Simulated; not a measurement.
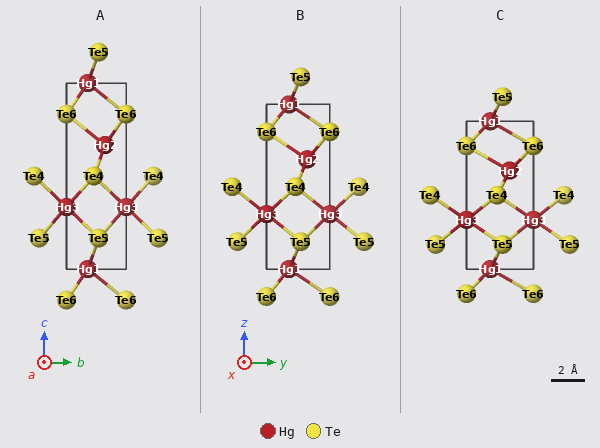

Crystalline HgTe (P3_121): the ratio of the cell's length along z to its lengths across, counted as 1 for the reference, is changed at fixed volume (a c/a path), with the atoms kept at their fractional coordinates. x, y and z are the Cartesian axes of the input. A ball-and-stick model of the cell of the calculation, repeated 2 × 1 × 1 with one cell outlined, seen along the a axis.

Theory: DFT PBEsol, scalar-relativistic, plane waves, PAW. Set-up: plane-wave cutoff 420 eV; k-point mesh 12 × 12 × 4; occupations gaussian; smearing width 0.03 eV; no spin polarisation. Energies (free energies at the smearing named) are counted from the relaxed crystal.

Q: Rank the frames from lowest to highest energy.

A: Lowest first: B (the relative ratio 1.00, 0.0 meV/atom), C (the relative ratio 0.85, 35.7 meV/atom), A (the relative ratio 1.20, 58.4 meV/atom). Over the whole scan: of the computed points the lowest is at the relative ratio 1.00, 0.0 meV/atom. At the ends of the scan the energy is 35.7 meV/atom (0.85) and 58.4 meV/atom (1.20). The distortion keeps the space group P3_121. At the relative ratio 1.20 the cell of the drawing goes a 4.513 → 4.247 Å, b 4.513 → 4.247 Å, c 10.156 → 11.469 Å. The band gap on the mesh, 0.35 eV in the reference, closes at 1.20.

Cost: 5 of the runs behind this (PBEsol single point; inputs of 6 atoms) needed 90 s to 2.3 min of wall time each (median 99 s), on one thread of Intel Xeon at 2.5 GHz (Skylake/Cascade Lake). Launch command: `dft run input.yaml --threads 1 --pin off --max-ram 2560MiB --backend cpu --events-out ev --progress --plain --runs-dir out`. The hosts were shared, and the program was a development build.
